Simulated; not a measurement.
## Run report: Ta, geometry relaxation (part 2 of 3)

The same run, continued: Ta (slab, 12 atoms in the cell); DFT PBE+D3(BJ), scalar-relativistic, plane waves, PAW, no spin polarisation; cutoff 420 eV, 4×4×1 k-mesh, Gaussian smearing of 0.1 eV. The structure derives from an entry of the Crystallography Open Database. The input holds or restrains some coordinates. It belongs to a series of runs on one base structure; here: clean slab, lower planes held.

Geometry of the input (Å; fractional positions):
```
5.6897  0.0000  0.0000
-1.8966  5.3643  0.0000
0.0000  0.0000  20.6456
Ta 0.2500  0.2500  0.3875
Ta 0.2500  0.7500  0.3875
Ta 0.7500  0.2500  0.3875
Ta 0.7500  0.7500  0.3875
Ta 0.5000  0.5000  0.5000
Ta 0.5000  0.0000  0.5000
Ta 0.0000  0.5000  0.5000
Ta 0.0000  0.0000  0.5000
Ta 0.7500  0.7500  0.6125
Ta 0.7500  0.2500  0.6125
Ta 0.2500  0.7500  0.6125
Ta 0.2500  0.2500  0.6125
```

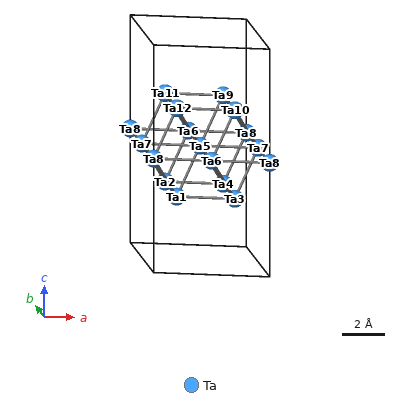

The geometry at step 4 of the log (ball-and-stick view of the cell of the calculation, with the vacuum cut short, seen slightly off an axis; atoms are numbered from 1 in the order of the input).

## Log, continued
```
relax step   2: F+E_penalty+E_count = -119183.04540824 eV  Δ(F+E_penalty+E_count) = +1.234e-4 eV  max|allowed force component| = 4.659e-1 eV/Å  Δτ_max = 0.1982 Å  (9 SCF iters, dr2 threshold 6.29e-6 eV, rejected (line search))
SCF iter   1: F=—  HF=-119183.446367 eV  |F-HF|=—  |Δ(HF+E_count)|=         —  Δρ=1.29e-2  dr2=1.06e1  ethr=3.10e-3  p=0.006 e·Å  D=1.60e-3 V/Å  ΔV_dip=-0.03 eV  dr2_dipole=2.57e0  V_vac-E_F(+/−)=4.72/4.75 eV  ⟨swp⟩=5.9  Hψ=1649  notcnv=0  defer=30
efield: sawtooth ramp at fractional position 0.9800 (handed on by an earlier solve), width 0.0400; the density the first Hamiltonian is built on has a dipole p = 0.006 e·Å; the dipole correction subtracts the counter field D = 1.60e-3 V/Å, which shifts the + side's vacuum level by -0.03 eV against the − side's; the planar-averaged density in the ramp window peaks in size at 1.9e-6 e/Å³
preconditioner: auto → LDOS  [metal: Δε(μ)=0.048 eV  Ē_g=3.469 eV  σ=0.100 eV  W_gap=0.26  n_scr=94 (ndim 8)  ℏωp=11.5 eV  f_vac=0.560  D(μ)=17.25/eV (n_scr^D=102)  β→1.0]
SCF iter   2: F=—  HF=-119183.095411 eV  |F-HF|=—  |Δ(HF+E_count)|=   3.51e-1  Δρ=4.49e-3  dr2=6.45e-1  ethr=3.10e-3  p=-0.016 e·Å  D=-4.72e-3 V/Å  ΔV_dip=0.10 eV  dr2_dipole=9.38e-2  V_vac-E_F(+/−)=4.93/4.83 eV  ⟨swp⟩=2.7  Hψ=888  notcnv=0  defer=35
SCF iter   3: F=—  HF=-119183.075375 eV  |F-HF|=—  |Δ(HF+E_count)|=   2.00e-2  Δρ=2.81e-3  dr2=2.60e-1  ethr=4.14e-4  p=-0.004 e·Å  D=-1.08e-3 V/Å  ΔV_dip=0.02 eV  dr2_dipole=1.50e-2  V_vac-E_F(+/−)=4.78/4.76 eV  ⟨swp⟩=2.6  Hψ=1101  notcnv=0  defer=36
SCF iter   4: F=—  HF=-119183.044844 eV  |F-HF|=—  |Δ(HF+E_count)|=   3.05e-2  Δρ=4.67e-4  dr2=3.80e-3  ethr=1.67e-4  p=-0.008 e·Å  D=-2.38e-3 V/Å  ΔV_dip=0.05 eV  dr2_dipole=1.06e-7  V_vac-E_F(+/−)=4.83/4.78 eV  ⟨swp⟩=2.4  Hψ=1101  notcnv=0  defer=36
SCF iter   5: F=—  HF=-119183.045032 eV  |F-HF|=—  |Δ(HF+E_count)|=   1.87e-4  Δρ=1.71e-4  dr2=3.77e-4  ethr=2.44e-6  p=-0.004 e·Å  D=-1.07e-3 V/Å  ΔV_dip=0.02 eV  dr2_dipole=1.45e-5  V_vac-E_F(+/−)=4.80/4.77 eV  ⟨swp⟩=3.1  Hψ=1073  notcnv=0  defer=36
SCF iter   6: F=—  HF=-119183.045075 eV  |F-HF|=—  |Δ(HF+E_count)|=   4.39e-5  Δρ=5.66e-5  dr2=4.59e-5  ethr=2.42e-7  p=-0.002 e·Å  D=-5.62e-4 V/Å  ΔV_dip=0.01 eV  dr2_dipole=1.40e-5  V_vac-E_F(+/−)=4.78/4.77 eV  ⟨swp⟩=2.3  Hψ=996  notcnv=0  defer=36
SCF iter   7: F=—  HF=-119183.045531 eV  |F-HF|=—  |Δ(HF+E_count)|=   4.56e-4  Δρ=2.04e-5  dr2=5.23e-6  ethr=2.94e-8  p=-0.001 e·Å  D=-1.98e-4 V/Å  ΔV_dip=0.00 eV  dr2_dipole=2.95e-7  V_vac-E_F(+/−)=4.78/4.77 eV  ⟨swp⟩=2.6  Hψ=1177  notcnv=0  defer=36
SCF iter   8: F=—  HF=-119183.045532 eV  |F-HF|=—  |Δ(HF+E_count)|=   5.61e-7  Δρ=6.19e-6  dr2=7.65e-7  ethr=3.35e-9  p=-0.000 e·Å  D=-7.48e-5 V/Å  ΔV_dip=0.00 eV  dr2_dipole=1.78e-7  V_vac-E_F(+/−)=4.77/4.77 eV  ⟨swp⟩=2.9  Hψ=1087  notcnv=0  defer=36
SCF iter   9: F=-119183.045532 eV  HF=-119183.045532 eV  |F-HF|=2.18e-9  |Δ(HF+E_count)|=   5.74e-7  Δρ=1.83e-6  dr2=4.57e-8  ethr=6.41e-11  p=-0.000 e·Å  D=-8.33e-6 V/Å  ΔV_dip=0.00 eV  dr2_dipole=7.90e-9  V_vac-E_F(+/−)=4.77/4.77 eV  ⟨swp⟩=22.3  Hψ=6259  notcnv=0
SCF 3 converged in 9 iterations: F = -119183.045532 eV  dr2 = 4.57e-8
  greatest PAW one-centre occupation: 0.999 electrons in one spin orbital (limit 2), on the Ta atom at site 11 (counted from 0), in its partial waves of l = 0
relax step   3: F+E_penalty+E_count = -119183.04553215 eV  Δ(F+E_penalty+E_count) = -5.175e-7 eV  max|allowed force component| = 3.174e-1 eV/Å  Δτ_max = 0.0000 Å  (9 SCF iters, accepted)
SCF iter   1: F=—  HF=-119183.388075 eV  |F-HF|=—  |Δ(HF+E_count)|=         —  Δρ=1.20e-2  dr2=9.67e0  ethr=3.10e-3  p=-0.000 e·Å  D=-9.69e-6 V/Å  ΔV_dip=0.00 eV  dr2_dipole=2.90e0  V_vac-E_F(+/−)=4.79/4.79 eV  ⟨swp⟩=5.9  Hψ=1660  notcnv=0  defer=27
efield: sawtooth ramp at fractional position 0.9800 (handed on by an earlier solve), width 0.0400; the density the first Hamiltonian is built on has a dipole p = -0.000 e·Å; the dipole correction subtracts the counter field D = -9.69e-6 V/Å, which shifts the + side's vacuum level by +0.00 eV against the − side's; the planar-averaged density in the ramp window peaks in size at 2.7e-6 e/Å³
preconditioner: auto → LDOS  [metal: Δε(μ)=0.072 eV  Ē_g=3.682 eV  σ=0.100 eV  W_gap=0.38  n_scr=94 (ndim 8)  ℏωp=11.5 eV  f_vac=0.572  D(μ)=15.10/eV (n_scr^D=88)  β→1.0]
SCF iter   2: F=—  HF=-119183.100880 eV  |F-HF|=—  |Δ(HF+E_count)|=   2.87e-1  Δρ=4.58e-3  dr2=4.18e-1  ethr=3.10e-3  p=0.051 e·Å  D=1.47e-2 V/Å  ΔV_dip=-0.30 eV  dr2_dipole=2.62e-2  V_vac-E_F(+/−)=4.49/4.79 eV  ⟨swp⟩=2.9  Hψ=890  notcnv=1  defer=36
SCF iter   3: F=—  HF=-119183.057529 eV  |F-HF|=—  |Δ(HF+E_count)|=   4.34e-2  Δρ=1.83e-3  dr2=1.11e-1  ethr=2.68e-4  p=0.014 e·Å  D=4.05e-3 V/Å  ΔV_dip=-0.08 eV  dr2_dipole=6.38e-3  V_vac-E_F(+/−)=4.72/4.81 eV  ⟨swp⟩=3.0  Hψ=1212  notcnv=0  defer=36
SCF iter   4: F=—  HF=-119183.044535 eV  |F-HF|=—  |Δ(HF+E_count)|=   1.30e-2  Δρ=4.94e-4  dr2=6.88e-3  ethr=7.14e-5  p=0.013 e·Å  D=3.74e-3 V/Å  ΔV_dip=-0.08 eV  dr2_dipole=6.39e-4  V_vac-E_F(+/−)=4.72/4.79 eV  ⟨swp⟩=2.1  Hψ=917  notcnv=0  defer=36
SCF iter   5: F=—  HF=-119183.044769 eV  |F-HF|=—  |Δ(HF+E_count)|=   2.34e-4  Δρ=1.84e-4  dr2=3.38e-4  ethr=4.41e-6  p=0.009 e·Å  D=2.45e-3 V/Å  ΔV_dip=-0.05 eV  dr2_dipole=2.10e-6  V_vac-E_F(+/−)=4.73/4.79 eV  ⟨swp⟩=2.0  Hψ=817  notcnv=0  defer=36
SCF iter   6: F=—  HF=-119183.045197 eV  |F-HF|=—  |Δ(HF+E_count)|=   4.28e-4  Δρ=6.56e-5  dr2=6.24e-5  ethr=2.16e-7  p=0.007 e·Å  D=2.02e-3 V/Å  ΔV_dip=-0.04 eV  dr2_dipole=7.43e-7  V_vac-E_F(+/−)=4.75/4.79 eV  ⟨swp⟩=2.7  Hψ=1190  notcnv=0  defer=36
iter 7 did not close the SCF: its close was put off until two iterations running show no level that it waits for move by more than its bar (scf_convergence_deferred on its scf_iter line)
SCF iter   7: F=-119183.045215 eV  HF=-119183.045215 eV  |F-HF|=2.63e-7  |Δ(HF+E_count)|=   1.83e-5  Δρ=1.70e-5  dr2=4.32e-6  ethr=4.04e-9  p=0.006 e·Å  D=1.69e-3 V/Å  ΔV_dip=-0.03 eV  dr2_dipole=3.49e-7  V_vac-E_F(+/−)=4.75/4.79 eV  ⟨swp⟩=24.3  Hψ=7351  notcnv=0
iter 8 did not close the SCF: its close was put off until two iterations running show no level that it waits for move by more than its bar (scf_convergence_deferred on its scf_iter line)
SCF iter   8: F=-119183.045218 eV  HF=-119183.045218 eV  |F-HF|=2.44e-7  |Δ(HF+E_count)|=   2.41e-6  Δρ=5.72e-6  dr2=7.03e-7  ethr=2.77e-9  p=0.006 e·Å  D=1.63e-3 V/Å  ΔV_dip=-0.03 eV  dr2_dipole=1.79e-7  V_vac-E_F(+/−)=4.75/4.79 eV  ⟨swp⟩=12.0  Hψ=5792  notcnv=0
SCF iter   9: F=-119183.045218 eV  HF=-119183.045218 eV  |F-HF|=2.07e-8  |Δ(HF+E_count)|=   4.41e-7  Δρ=1.66e-6  dr2=3.23e-8  ethr=4.51e-10  p=0.006 e·Å  D=1.60e-3 V/Å  ΔV_dip=-0.03 eV  dr2_dipole=1.36e-10  V_vac-E_F(+/−)=4.75/4.79 eV  ⟨swp⟩=10.6  Hψ=5146  notcnv=0
SCF 4 converged in 9 iterations: F = -119183.045218 eV  dr2 = 3.23e-8
relax step   4: F+E_penalty+E_count = -119183.04521826 eV  Δ(F+E_penalty+E_count) = +3.139e-4 eV  max|allowed force component| = 4.665e-1 eV/Å  Δτ_max = 0.1983 Å  (9 SCF iters, dr2 threshold 6.30e-6 eV, rejected (line search))
iter 1 solved again at ethr=1.44e-3 eV; its pass at ethr=3.10e-3 eV (dr2=2.25e0 eV) is discarded
SCF iter   1: F=—  HF=-119183.219778 eV  |F-HF|=—  |Δ(HF+E_count)|=         —  Δρ=6.42e-3  dr2=2.56e0  ethr=1.44e-3  p=0.006 e·Å  D=1.60e-3 V/Å  ΔV_dip=-0.03 eV  dr2_dipole=6.63e-1  V_vac-E_F(+/−)=4.74/4.77 eV  ⟨swp⟩=1.3  Hψ=2083  notcnv=0  defer=34
efield: sawtooth ramp at fractional position 0.9800 (handed on by an earlier solve), width 0.0400; the density the first Hamiltonian is built on has a dipole p = 0.006 e·Å; the dipole correction subtracts the counter field D = 1.60e-3 V/Å, which shifts the + side's vacuum level by -0.03 eV against the − side's; the planar-averaged density in the ramp window peaks in size at 4.4e-6 e/Å³
preconditioner: auto → LDOS  [metal: Δε(μ)=0.050 eV  Ē_g=3.542 eV  σ=0.100 eV  W_gap=0.28  n_scr=94 (ndim 8)  ℏωp=11.5 eV  f_vac=0.563  D(μ)=15.47/eV (n_scr^D=88)  β→1.0]
SCF iter   2: F=—  HF=-119183.133059 eV  |F-HF|=—  |Δ(HF+E_count)|=   8.67e-2  Δρ=2.31e-3  dr2=1.18e-1  ethr=1.44e-3  p=-0.018 e·Å  D=-5.05e-3 V/Å  ΔV_dip=0.10 eV  dr2_dipole=6.72e-3  V_vac-E_F(+/−)=4.88/4.77 eV  ⟨swp⟩=2.6  Hψ=802  notcnv=0  defer=34
SCF iter   3: F=—  HF=-119183.122107 eV  |F-HF|=—  |Δ(HF+E_count)|=   1.10e-2  Δρ=1.12e-3  dr2=5.48e-2  ethr=7.56e-5  p=-0.001 e·Å  D=-1.45e-4 V/Å  ΔV_dip=0.00 eV  dr2_dipole=7.26e-3  V_vac-E_F(+/−)=4.76/4.76 eV  ⟨swp⟩=3.1  Hψ=1228  notcnv=0  defer=40
SCF iter   4: F=—  HF=-119183.117727 eV  |F-HF|=—  |Δ(HF+E_count)|=   4.38e-3  Δρ=4.07e-4  dr2=9.29e-3  ethr=3.51e-5  p=-0.001 e·Å  D=-3.25e-4 V/Å  ΔV_dip=0.01 eV  dr2_dipole=1.64e-3  V_vac-E_F(+/−)=4.77/4.76 eV  ⟨swp⟩=2.0  Hψ=799  notcnv=0  defer=38
SCF iter   5: F=—  HF=-119183.117364 eV  |F-HF|=—  |Δ(HF+E_count)|=   3.62e-4  Δρ=1.02e-4  dr2=2.55e-4  ethr=5.96e-6  p=-0.001 e·Å  D=-1.46e-4 V/Å  ΔV_dip=0.00 eV  dr2_dipole=2.51e-5  V_vac-E_F(+/−)=4.77/4.77 eV  ⟨swp⟩=2.0  Hψ=691  notcnv=0  defer=38
SCF iter   6: F=—  HF=-119183.117373 eV  |F-HF|=—  |Δ(HF+E_count)|=   8.47e-6  Δρ=2.79e-5  dr2=8.60e-6  ethr=1.64e-7  p=0.000 e·Å  D=4.06e-5 V/Å  ΔV_dip=-0.00 eV  dr2_dipole=2.76e-6  V_vac-E_F(+/−)=4.76/4.76 eV  ⟨swp⟩=3.1  Hψ=1193  notcnv=0  defer=36
SCF iter   7: F=—  HF=-119183.117729 eV  |F-HF|=—  |Δ(HF+E_count)|=   3.56e-4  Δρ=8.76e-6  dr2=1.21e-6  ethr=5.52e-9  p=0.001 e·Å  D=2.05e-4 V/Å  ΔV_dip=-0.00 eV  dr2_dipole=8.11e-8  V_vac-E_F(+/−)=4.76/4.76 eV  ⟨swp⟩=2.4  Hψ=1175  notcnv=0  defer=36
iter 8 did not close the SCF: its close was put off until two iterations running show no level that it waits for move by more than its bar (scf_convergence_deferred on its scf_iter line)
SCF iter   8: F=-119183.117730 eV  HF=-119183.117729 eV  |F-HF|=8.26e-8  |Δ(HF+E_count)|=   3.88e-7  Δρ=2.63e-6  dr2=4.92e-8  ethr=6.41e-11  p=0.001 e·Å  D=2.42e-4 V/Å  ΔV_dip=-0.00 eV  dr2_dipole=1.06e-10  V_vac-E_F(+/−)=4.76/4.76 eV  ⟨swp⟩=21.0  Hψ=6488  notcnv=0
iter 9 did not close the SCF: its close was put off until two iterations running show no level that it waits for move by more than its bar (scf_convergence_deferred on its scf_iter line)
SCF iter   9: F=-119183.117730 eV  HF=-119183.117730 eV  |F-HF|=2.25e-8  |Δ(HF+E_count)|=   9.34e-8  Δρ=8.17e-7  dr2=2.23e-8  ethr=3.16e-11  p=0.001 e·Å  D=2.55e-4 V/Å  ΔV_dip=-0.01 eV  dr2_dipole=6.26e-9  V_vac-E_F(+/−)=4.76/4.76 eV  ⟨swp⟩=9.1  Hψ=4977  notcnv=0
SCF iter  10: F=-119183.117730 eV  HF=-119183.117730 eV  |F-HF|=3.20e-10  |Δ(HF+E_count)|=   1.98e-9  Δρ=2.39e-7  dr2=7.00e-10  ethr=1.43e-11  p=0.001 e·Å  D=2.58e-4 V/Å  ΔV_dip=-0.01 eV  dr2_dipole=1.58e-10  V_vac-E_F(+/−)=4.76/4.76 eV  ⟨swp⟩=8.7  Hψ=4359  notcnv=0
SCF 5 converged in 10 iterations: F = -119183.117730 eV  dr2 = 7.00e-10
relax step   5: F+E_penalty+E_count = -119183.11772956 eV  Δ(F+E_penalty+E_count) = -7.220e-2 eV  max|allowed force component| = 2.379e-2 eV/Å  Δτ_max = 0.0966 Å  (10 SCF iters, accepted)
WARN: The output density's exchange-correlation potential varies sharply where the density is thin. Do not read a vacuum level from v_tot or v_xc, or from such a field of the output density. On a cell that repeats whose density bears no net charge and no dipole along the vacuum's axis use v_es (v_loc + v_h of the components); under efield.dipole_correction with no amplitude use v_es + v_field, which holds any external_charges[].barrier, or the levels of the report's work_function block, which leave it out; under a non-zero efield.amplitude the vacuum is tilted and has no level; on a cell that repeats and bears such a dipole with no correction it is tilted too, and efield.dipole_correction with no amplitude gives each side of its ramp a level where efield: is served; in a cell that repeats whose density bears a net charge (total_charge, or a fill off its count) it is curved and has none; of a slab under crystal.periodic whose density bears no net charge use v_es, which has a level on each side, short of where the two are joined; of another it falls or rises all the way out and has none; of a slab beside external_charges read slab_vacuum_level instead, which it has where they leave it neutral. The grid or the basis barely resolves most such structure, and the values can differ between equally converged runs; as a rule a tighter scf.convergence.dr2_threshold does not remove it. Where the density itself ripples (under the LDA too) a higher basis.ecutwfc lessens it. The files hold the spikes' plane waves up to the density's cutoff. Files: v_tot_of_output_density and the like, and their columns of v_z.tsv (output.write_potential); v_xc_of_output_density and the like, and their columns of v_comp_z.tsv (output.write_potential_components). Measured: with its Gaussian average of σ = 0.25 Å subtracted twice, the exchange-correlation potential is over 0.1 eV at 56 of the grid points where the equally averaged density (valence and model cores) is under 1e-3 e/Å³, and 0.142 eV at the most among them, at an averaged density of 3.4e-8 e/Å³. See output.write_potential in the manual, Limitations
SCF converged after 10 iterations
Free energy (F): -119183.117730 eV
Harris-Foulkes:  -119183.117730 eV  (|F-HF|=3.20e-10)
Internal energy: -119183.038822 eV  (E = F + TS)
E sigma→0 (E₀):  -119183.078276 eV
Entropy (-TS):   -0.078907 eV (-6.576 meV/atom)
Fermi energy:    3.493590 eV
Dipole field:    D = 0.000248 V/Å  (p = 0.000864 e·Å, saw-weighted, corrected)
Work function:   Φ+ = 4.7593 eV   Φ− = 4.7644 eV
Levels:          The Fermi level and band energies are counted from a zero that moves with the ramp; work functions are not
--- Per-component energies (eV) ---
  E_band       = -3633.315248
  E_kinetic    = 4376.831797
  E_local      = -121224.219832  (includes V_loc(G=0)·N_el)
  E_nonlocal   = 182.636053
  E_hartree    = 58409.253501
  E_xc         = -2610.057104
  E_vxc        = -2433.286206  (∫ρ·V_xc dr)
  E_paw        = -100758.774388  (= ΣΔE_a)
  E_vpaw       = -1353.784849  (= ΣTr[D̂ρ^β])
  E_aug_tail   = 0.001823  (compensation charges beyond the density's cutoff)
  E_efield     = 0.000000  (sawtooth field / dipole correction)
  E_vefield    = 0.001842  (∫n·V_field dr)
  E_ewald      = 42446.423469
  E_disp       = -5.134142  (pairwise vdW)
  E_smearing   = -0.078907  (= −TS)
  E_closure    = -0.000000  (closes the sum)
  Σ components = -119183.117730   (vs F -119183.117730, Δ=0.00e0)
```

Timing: a run of the PBE+D3(BJ) relaxation behind this (12 atoms in its input) took 64 s (wall time) on 4 threads of Arm Neoverse V2, with a peak memory of 1.4 GiB. Command: `dft run input.yaml --threads 4 --pin off --max-ram 12288MiB --backend cpu --events-out ev --progress --plain --runs-dir out`. The host was shared, so the time is rough. The program was a development build.
